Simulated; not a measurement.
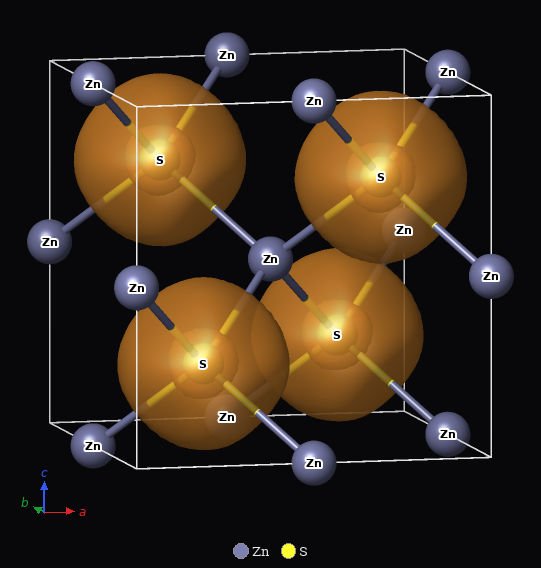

The picture shows: ZnS. Isosurface of the electron localisation function at 0.65 (orange), seen slightly off an axis. Core shells and regions of very low density are left out. Sticks mark near contacts.

Space group F-43m; changed on purpose from its base cell (all S atoms moved 0.5 A in one direction; relaxed back).

The calculation used DFT r2SCAN, scalar-relativistic, plane waves, PAW.

Core electrons are frozen (PAW), and the valence fields are smoothed inside the atomic spheres.

```cif
data_structure
_symmetry_space_group_name_H-M 'P 1'
_symmetry_Int_Tables_number 1
_cell_length_a 5.3908
_cell_length_b 5.3866
_cell_length_c 5.3900
_cell_angle_alpha 90.016
_cell_angle_beta 89.973
_cell_angle_gamma 89.975
_cell_volume 156.51
loop_
_atom_site_label
_atom_site_type_symbol
_atom_site_fract_x
_atom_site_fract_y
_atom_site_fract_z
_atom_site_occupancy
Zn1 Zn 0.50000 0.00000 0.00000 1
Zn2 Zn 0.00000 0.50000 0.00000 1
Zn3 Zn 0.00000 0.00000 0.50000 1
Zn4 Zn 0.50000 0.50000 0.50000 1
S1 S 0.24977 0.25024 0.25034 1
S2 S 0.74977 0.75024 0.25034 1
S3 S 0.74977 0.25024 0.75034 1
S4 S 0.24977 0.75024 0.75034 1
```

### Describe the localisation domains.

The ELF exceeds this value in four regions wrapped around S (the valence shell of each), counted in one cell of 8 atoms. Regions shared between cells count once.

Values along some short contacts:
Zn–S (2.33 Å): the ELF peaks at about 0.90 in the valence shell of S, 0.8 Å from its nucleus, and is about 0.60 at the midpoint.

Run time: the r2SCAN cell relaxation behind this (2 atoms in its input) needed 97 s on 2 threads of Intel Xeon Platinum 8259CL (Skylake/Cascade Lake), with a peak memory of 0.71 GiB. Command: `dft run input.yaml --threads 2 --pin off --max-ram 5120MiB --backend cpu --events-out ev --progress --plain --runs-dir out`. The host was shared with other jobs. The program was a development build.
